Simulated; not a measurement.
## Run report: C, geometry relaxation

C (Fmmm, 2 atoms in the cell), computed with DFT, PBE, dispersion d3bj, plane waves, PAW, no spin polarisation.

The structure derives from an entry of the Crystallography Open Database. Figures and captions count atoms from 1; the log counts them from 0 in places.

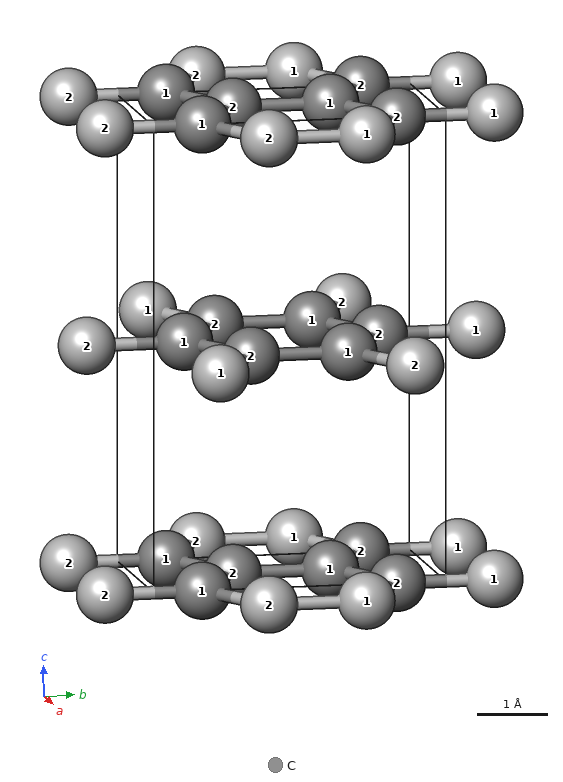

**Figure 1.** The input geometry (ball-and-stick view of the cell 4 times as large as that of the calculation, set on its symmetry axes, seen slightly off an axis; neighbours outside the cell are drawn fainter; atoms are numbered from 1 in the order of the input).

Results in brief

```tsv
quantity	value
outcome	converged
space group (tolerance 0.01 Å)	Fmmm (69)
electrons treated	8
free energy	−502.1668 eV
Fermi energy	6.864 eV
gap on the k-point mesh	0.04 eV
pressure	0.00 GPa
final volume	17.85 Å³
largest force (length of the vector) at the end	0.010 eV/Å
final cell	a = 2.465 Å, b = 2.465 Å, c = 3.609 Å, α = 80.17°, β = 80.17°, γ = 120.00°
hardware	2 threads of an x86-64 CPU, shared host
wall time	4.8 s (CPU time 8.9 s)
peak memory	0.45 GiB
```

Notes

Settings noted for this run: accuracy set to medium; basis.ecutwfc removed. The program warns: the k-point mesh lowers the symmetry that the run can use.

Input file
```yaml
crystal:
  lattice:
    - [2.4649634462, 0.0, 0.0]
    - [-1.2324817231, 2.1347209638, 0.0]
    - [0.6162408615, 1.0673604819, 3.3921583682]
  atoms:
    - { symbol: C, position: [0.8333003377, 0.1666996623, 0.0] }
    - { symbol: C, position: [0.1666996623, 0.8333003377, 0.0] }
kpoints:
  mp_grid: { grid: [15, 15, 10] }
hamiltonian:
  xc: pbe
  dispersion: d3bj
scf:
  occupations: { method: gaussian, width: 0.1 }
output:
  forces: true
  eigenvalues: true
  stress: true
relax:
  adjacent_minimum: "off"
  f_tol: 0.01
  max_steps: 50
  cell: { fix: [a, b, gamma], stress_tol: 0.1 }
accuracy: medium
```

Launched with:
```bash
dft run input.yaml --threads 2 --pin off --max-ram 6144MiB --backend cpu --events-out ev --progress --plain --runs-dir out
```

Log
```
Warning: crystal.symmetry: narrowed to the stabiliser of the k-point mesh — unitary ops 8 → 4; excluded 4 operations that carry a point of the 15×15×10 mesh (shift [0, 0, 0]) off the mesh (the run samples exactly the mesh kpoints.mp_grid names, as under crystal.symmetry.detect: false, and its converged state has the mesh's symmetry, not the crystal's; ε∞, the Born charges and the force constants of a linear response (`dielectric:` by the response, `phonons.method: dfpt`) are averaged over those of the crystal's operations that the state keeps within a tolerance, where `mesh_tensors`, `unaveraged_element` or `gamma_mean_max_change_ev_ang2` stands beside them; a row that `dielectric.field_direction` solves alone is averaged likewise, with nothing beside; a Γ-centred mesh of equal divisions is mapped onto itself by every operation and keeps the whole group, as does a half-shifted one under kpoints.further_shifts: images)
Engine: dft, x86_64-unknown-linux-gnu
Pseudopotentials: kind: paw
Pseudopotential: C, paw, valence charge 4, recommended cutoff 420 eV (normal), C.paw
Functional definition: PBE
  parameter kappa = 0.804
  parameter beta = 0.06672455060314922
  exchange = pbe_x(kappa = kappa, mu = beta*pi^2/3)
  correlation = pbe_c(beta = beta)
Crystal: 2 atoms, lattice volume = 17.850 Å³
Basis set: ecut = 420 eV, 333 PW (Γ), exchange–correlation on 36×36×50 points (8 copies of the dense FFT grid, shifted against one another)
Bands: 8, of which v1, the nominal top of the filled ones, is band 4 counted from 1 (3 counted from 0)
Symmetry: 4 space group operations
k-points: 608 of 2250
Non-local potential: C, projectors of the file, l = 0: 2, l = 1: 2, l = 2: 1
PAW form: soft (Blöchl's): semilocal exchange-correlation on the pseudo side does not see the compensation charge
PAW one-centre angular grid: C, 110 points (default); XC on 64 Gauss nodes
Initial density: superposition of atomic densities (neutral atoms: chi_scale 0, normalization atom), corrected by the library's trained network
Initial wavefunctions: pseudopotential atomic-orbital guess
Functional: x = pbe(κ = 0.804, μ = 0.2195149727645171), c = pbe(β = 0.06672455060314922)
SCF iter   1: F=—  HF=-502.166331 eV  |F-HF|=—  |Δ(HF+E_count)|=         —  Δρ=2.41e-3  dr2=8.88e-4  ethr=1.77e-3  ⟨swp⟩=4.0  Hψ=31491  notcnv=0
preconditioner: auto → none  [metal: Δε(μ)=0.044 eV  Ē_g=18.398 eV  σ=0.100 eV  W_gap=0.24  n_scr=2 (ndim 8)  ℏωp=24.9 eV  f_vac=0.010  D(μ)=0.04/eV (n_scr^D=0)  sad-step TF]
SCF iter   2: F=—  HF=-502.166849 eV  |F-HF|=—  |Δ(HF+E_count)|=   5.19e-4  Δρ=1.58e-3  dr2=4.70e-4  ethr=1.11e-5  ⟨swp⟩=2.6  Hψ=11987  notcnv=0
SCF iter   3: F=—  HF=-502.166827 eV  |F-HF|=—  |Δ(HF+E_count)|=   2.20e-5  Δρ=3.84e-4  dr2=1.01e-5  ethr=5.88e-6  ⟨swp⟩=2.1  Hψ=6996  notcnv=0
SCF iter   4: F=—  HF=-502.166829 eV  |F-HF|=—  |Δ(HF+E_count)|=   2.22e-6  Δρ=1.08e-4  dr2=9.47e-7  ethr=1.27e-7  ⟨swp⟩=1.8  Hψ=6190  notcnv=0
iter 5 did not close the SCF: its close was put off for the readings that it lacked (scf_convergence_deferred on its scf_iter line)
SCF iter   5: F=-502.166830 eV  HF=-502.166830 eV  |F-HF|=5.04e-9  |Δ(HF+E_count)|=   6.49e-7  Δρ=8.03e-6  dr2=6.65e-9  ethr=1.18e-8  ⟨swp⟩=2.0  Hψ=5951  notcnv=0
SCF iter   6: F=-502.166830 eV  HF=-502.166830 eV  |F-HF|=1.36e-10  |Δ(HF+E_count)|=   6.34e-9  Δρ=7.06e-7  dr2=4.86e-11  ethr=8.31e-11  ⟨swp⟩=2.1  Hψ=16096  notcnv=0
SCF 1 converged in 6 iterations: F = -502.166830 eV  dr2 = 4.86e-11
  greatest PAW one-centre occupation: 0.673 electrons in one spin orbital (limit 2), on the C atom at site 1 (counted from 0), in its partial waves of l = 0
relax step   1: F+E_penalty+E_count = -502.16682997 eV  Δ(F+E_penalty+E_count) = +0.000e0 eV  max|allowed force component| = 8.813e-3 eV/Å  Δτ_max = 0.0000 Å  P = -0.004 GPa  Ω = 17.850 Å³  fix = [a, b, gamma]  reactions: a -0.012, b -0.012 GPa; gamma -0.287 GPa/rad  (6 SCF iters, dr2 threshold 1.00e-7 eV, accepted)
Initial density: handed on by an earlier stage of this run
Initial wavefunctions: pseudopotential atomic-orbital guess (no wavefunctions were taken with the density)
iter 1 solved again at ethr=1.53e-7 eV; its pass at ethr=3.10e-3 eV (dr2=1.23e-5 eV) is discarded
SCF iter   1: F=—  HF=-502.166830 eV  |F-HF|=—  |Δ(HF+E_count)|=         —  Δρ=1.52e-6  dr2=5.38e-10  ethr=1.53e-7  ⟨swp⟩=2.5  Hψ=45074  notcnv=0
eigensolver tolerance schedule: the retry pair's looser diagonalisation over-reported the residual by 22758.09 of it (diagonalisation noise at an unbounded share of the residual, at the tolerance the schedule requests for it); recorded, not acted on — ethr = c·dr2/N_el stays at c = 1.0e-1
preconditioner: auto → none  [metal: Δε(μ)=0.044 eV  Ē_g=18.377 eV  σ=0.100 eV  W_gap=0.24  n_scr=2 (ndim 8)  ℏωp=24.9 eV  f_vac=0.008  D(μ)=0.04/eV (n_scr^D=0)]
SCF iter   2: F=—  HF=-502.166830 eV  |F-HF|=—  |Δ(HF+E_count)|=   4.23e-7  Δρ=9.86e-7  dr2=1.39e-10  ethr=6.73e-12  ⟨swp⟩=3.5  Hψ=9893  notcnv=0
iter 3 did not close the SCF: its close was put off for the readings that it lacked (scf_convergence_deferred on its scf_iter line)
SCF iter   3: F=-502.166830 eV  HF=-502.166830 eV  |F-HF|=4.37e-11  |Δ(HF+E_count)|=  4.20e-11  Δρ=6.33e-7  dr2=5.24e-11  ethr=1.74e-12  ⟨swp⟩=1.0  Hψ=4879  notcnv=0
iter 4 did not close the SCF: its close was put off for the readings that it lacked (scf_convergence_deferred on its scf_iter line)
SCF iter   4: F=-502.166830 eV  HF=-502.166830 eV  |F-HF|=6.25e-12  |Δ(HF+E_count)|=  6.61e-11  Δρ=2.57e-7  dr2=1.34e-11  ethr=1.00e-12  ⟨swp⟩=2.1  Hψ=7111  notcnv=0
iter 5 did not close the SCF: its close was put off for the readings that it lacked (scf_convergence_deferred on its scf_iter line)
SCF iter   5: F=-502.166830 eV  HF=-502.166830 eV  |F-HF|=9.66e-13  |Δ(HF+E_count)|=  3.24e-12  Δρ=1.48e-7  dr2=4.52e-12  ethr=1.00e-12  ⟨swp⟩=1.0  Hψ=4864  notcnv=0
iter 6 did not close the SCF: its close was put off for the readings that it lacked (scf_convergence_deferred on its scf_iter line)
SCF iter   6: F=-502.166830 eV  HF=-502.166830 eV  |F-HF|=0.00e0  |Δ(HF+E_count)|=  5.68e-14  Δρ=7.67e-8  dr2=1.20e-12  ethr=1.00e-12  ⟨swp⟩=1.0  Hψ=4864  notcnv=0
SCF iter   7: F=-502.166830 eV  HF=-502.166830 eV  |F-HF|=1.14e-13  |Δ(HF+E_count)|=  1.14e-13  Δρ=3.85e-8  dr2=3.02e-13  ethr=1.00e-12  ⟨swp⟩=2.0  Hψ=14068  notcnv=0
SCF 2 converged in 7 iterations: F = -502.166830 eV  dr2 = 3.02e-13
relax step   2: F+E_penalty+E_count = -502.16682997 eV  Δ(F+E_penalty+E_count) = -1.779e-11 eV  max|allowed force component| = 8.808e-3 eV/Å  Δτ_max = 0.0000 Å  P = -0.004 GPa  Ω = 17.850 Å³  fix = [a, b, gamma]  reactions: a -0.012, b -0.012 GPa; gamma -0.287 GPa/rad  stress off target by 1.62e-2 GPa on what of the cell is left free  SCF on the basis re-selected at this cell (its energy is not comparable with the rows above)  (7 SCF iters)
```

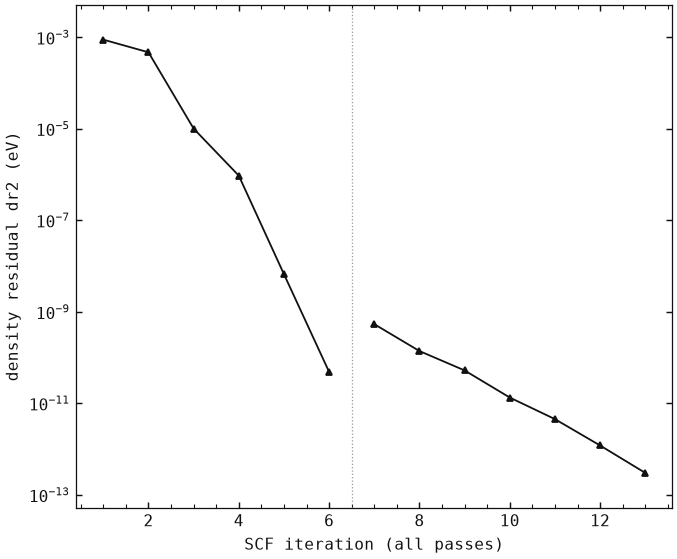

**Figure 2.** Convergence of the self-consistent field: density residual dr2 against the SCF iteration. The dotted lines part the SCF passes of the relaxation: geometry steps, rejected trials and re-solves on a re-selected basis. The passes take 6 and 7 iterations.

```
basis re-selected at this cell: Δ(F+E_penalty+E_count) = -1.779e-11 eV, ΔP = -0.000 GPa vs the last step (what re-selecting the basis moved, of the pressure what is left beyond the Pulay correction that the steps carried, after the strain that the cell walked since its last selection, with what the two solves' SCF thresholds leave and, on support functions, any second-order correction that the steps lacked; it is no measure of the basis error at this ecutwfc). This SCF's stress stands 1.62e-2 GPa from its target on what of the cell is left free (relax.cell.stress_tol is 1.00e-1 GPa) and its largest allowed force component is 8.81e-3 eV/Å (relax.f_tol is 1.00e-2 eV/Å): within both
SCF converged after 7 iterations
Free energy (F): -502.166830 eV
Harris-Foulkes:  -502.166830 eV  (|F-HF|=1.14e-13)
Internal energy: -502.166616 eV  (E = F + TS)
E sigma→0 (E₀):  -502.166723 eV
Entropy (-TS):   -0.000214 eV (-0.107 meV/atom)
Fermi energy:    6.863652 eV
--- Per-component energies (eV) ---
  E_band       = -18.118654
  E_kinetic    = 181.890654
  E_local      = -311.353817  (includes V_loc(G=0)·N_el)
  E_nonlocal   = 54.612441
  E_hartree    = 94.626551
  E_xc         = -96.035396
  E_vxc        = -118.910158  (∫ρ·V_xc dr)
  E_paw        = -198.691208  (= ΣΔE_a)
  E_vpaw       = -13.610883  (= ΣTr[D̂ρ^β])
  E_aug_tail   = 0.000016  (compensation charges beyond the density's cutoff)
  E_ewald      = -226.907237
  E_disp       = -0.308621  (pairwise vdW)
  E_smearing   = -0.000214  (= −TS)
  E_closure    = -0.000000  (closes the sum)
  Σ components = -502.166830   (vs F -502.166830, Δ=0.00e0)
--- Forces (eV/Å), atoms counted from 1 ---
  atom   1  C      0.00880751    -0.00508502     0.00000000
  atom   2  C     -0.00880751     0.00508502    -0.00000000
  max |Σ_I F_I| component: 0.00e0 eV/Å
--- Stress (GPa, compression-positive) ---
       -0.139698       0.220758       0.004559
        0.220758       0.115211       0.007896
        0.004559       0.007896       0.011079
  P = ⅓ Tr σ = -0.0045 GPa (-0.045 kbar)
--- Band table (eV; the first three rows and the last of 608) ---
  k-point 0: bands = ["-12.7803", "0.2490", "3.8472", "3.8619", "11.0614", "15.2037", "15.2795", "18.2463"]
  k-point 1: bands = ["-12.7554", "0.0343", "3.8483", "3.8587", "11.5279", "15.2070", "15.2702", "18.2575"]
  k-point 2: bands = ["-12.6889", "-0.4794", "3.8502", "3.8508", "12.7840", "15.2144", "15.2461", "18.2894"]
  k-point 607: bands = ["-7.6560", "-5.8802", "0.4582", "3.6857", "8.0872", "14.1034", "20.5270", "24.1485"]
--- Relaxed structure (1 steps of the walk, 1 accepted, 1 SCFs on fresh bases) ---
  F+E_penalty+E_count = -502.16682997 eV   max|allowed force component| = 8.808e-3 eV/Å   (the final SCF, on the basis selected at the relaxed cell)
  cell:  # Å, volume = 17.8496 Å³
    - [2.4649634461960006, -2.309097671603254e-12, 1.8166616211787852e-11]
    - [-1.2324817231, 2.134720963804618, -9.083308105916034e-12]
    - [0.6162408615230003, 1.0673604819011546, 3.3921583682045418]
  atoms:
    - { symbol: C, position: [0.8333003377, 0.1666996623, 0.0] }
    - { symbol: C, position: [0.16669966230000005, 0.8333003377, -2.0194839173657902e-28] }
```

Trajectory as extended XYZ (Å, eV, eV/Å), 2 frames, from step=1 to step=2
```
2
Lattice="2.4650 0.0000 0.0000 -1.2325 2.1347 0.0000 0.6162 1.0674 3.3922" Properties=species:S:1:pos:R:3:forces:R:3 step=1 energy=-502.16683 pressure_GPa=-0.00
C     1.8486    0.3559    0.0000    0.0088  -0.0051   0.0000
C    -0.6161    1.7789    0.0000   -0.0088   0.0051   0.0000
2
Lattice="2.4650 0.0000 0.0000 -1.2325 2.1347 0.0000 0.6162 1.0674 3.3922" Properties=species:S:1:pos:R:3:forces:R:3 step=2 energy=-502.16683 pressure_GPa=-0.00
C     1.8486    0.3559    0.0000    0.0088  -0.0051   0.0000
C    -0.6161    1.7789    0.0000   -0.0088   0.0051   0.0000
```
